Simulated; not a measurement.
**MgO$_{2}$: density, localisation and related maps**

Input

```
crystal:
  lattice:
    - [-1.5839843869, 2.7435414365, 0.0]
    - [1.5839843869, 0.9145138122, 3.4568788297]
    - [3.1679687738, 1.8290276243, -3.4568788297]
  atoms:
    - { symbol: Mg, position: [-0.0232325522, -0.0365028062, 0.0100866171] }
    - { symbol: Mg, position: [0.5232325522, 0.5365028062, 0.4899133829] }
    - { symbol: O, position: [0.022189805, 0.8844373234, 0.5759414462] }
    - { symbol: O, position: [0.477810195, 0.332298827, 0.0656904786] }
    - { symbol: O, position: [0.022189805, 0.167701173, 0.4343095214] }
    - { symbol: O, position: [0.477810195, 0.6155626766, 0.9240585538] }
basis:
  ecutwfc: 520.0
kpoints:
  mp_grid: { grid: [8, 8, 6] }
hamiltonian:
  xc: pbesol
  pseudopotentials: { kind: paw, paw: { folder: soft_1 } }
scf:
  occupations: { method: gaussian, width: 0.05 }
output:
  forces: true
  stress: true
  eigenvalues: true
  write_density: true
  write_potential: true
  elf: true
  volumetric_format: npy
```

Run with:

```sh
dft run input.yaml --threads 2 --pin off --max-ram 4096MiB --backend cpu --events-out ev --progress --plain --runs-dir out
```

Below, planes, directions and counts refer to the conventional cell (a = 3.17 Å, b = 3.91 Å, c = 5.03 Å, α = 105.50°, β = 90.00°, γ = 90.00°).

Space group P-1; a point of a scan over the structure, not its minimum; a structure from a database of computed crystals, not necessarily the ambient phase; not relaxed (largest force 0.7 eV/Å); PAW files of the earlier set (soft_1).

Level of theory: DFT PBEsol, scalar-relativistic, plane waves, PAW.

Core electrons are frozen (PAW), and the valence fields are smoothed inside the atomic spheres.

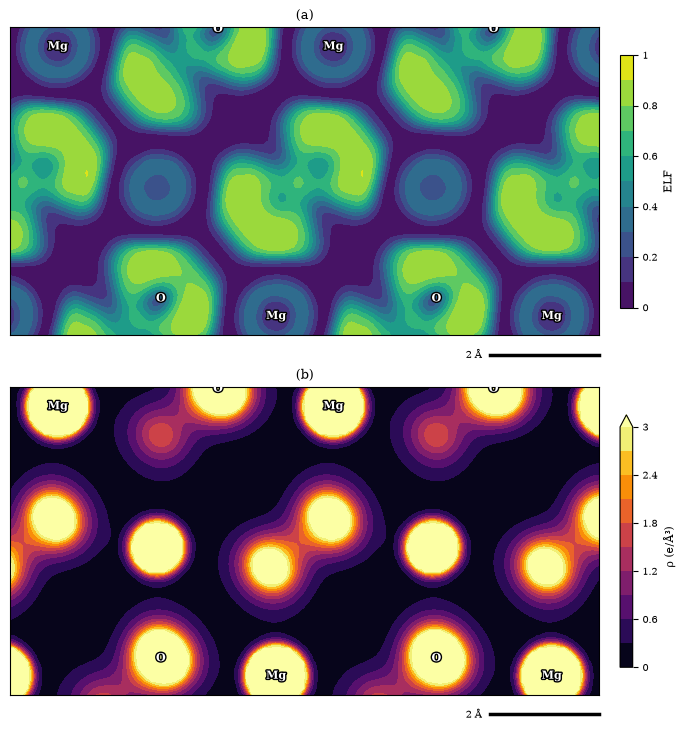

Figure 1. (a) ELF; (b) valence electron density on the (110) plane of the conventional cell.

Q: Describe what can be read from this map.

A: The plane passes through Mg and O nuclei.
Atoms just off the plane (Mg, 0.3 Å away and O, 0.3 Å away) can leave unmarked features too.
Mg–O (2.13 Å): ρ at the midpoint is about 0.31 e/Å³; the ELF peaks at about 0.85 in the valence shell of O, 0.7 Å from its nucleus, and is about 0.35 at the midpoint; an ionic contact with no shared pair.
Between the atoms the lowest density in this plane is 0.03 e/Å³.

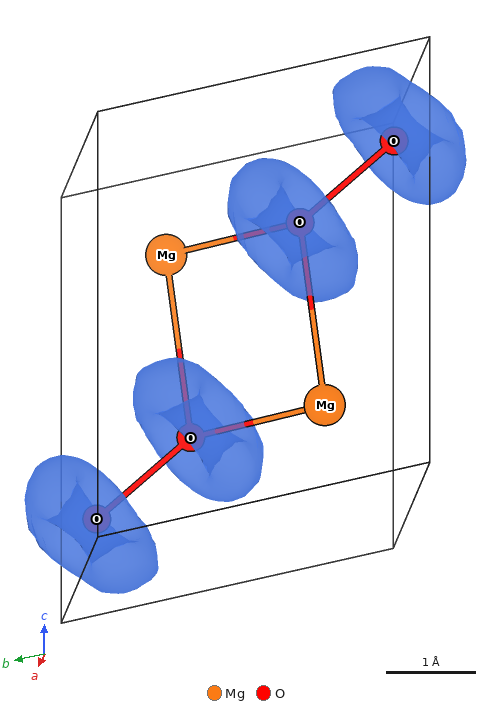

Figure 2. Isosurface of the ELF at 0.8 (blue), seen at an oblique angle. Core shells and regions of very low density are left out. Sticks mark near contacts.

Q: Describe the localisation domains.

A: The surface consists of four regions wrapped around O (the valence shell of each), counted in one cell of 6 atoms. Regions shared between cells count once.


O–O (1.47 Å): the ELF peaks at about 0.70 between the atoms. Mg–O (2.05 Å): the ELF peaks at about 0.90 in the valence shell of O, 0.6 Å from its nucleus, and falls to about 0.05 next to Mg: a largely ionic contact.

Q: Does the calculation give a band gap?

A: It is gapped, with a Kohn–Sham gap of 2.4 eV on the k-point mesh, an upper bound to the gap of this method.

Time and hardware: the PBEsol single point behind this (6 atoms in its input) needed 28 s on 2 threads of Arm Neoverse N1, with a peak memory of 0.55 GiB. The host was shared, and the program was a development build.
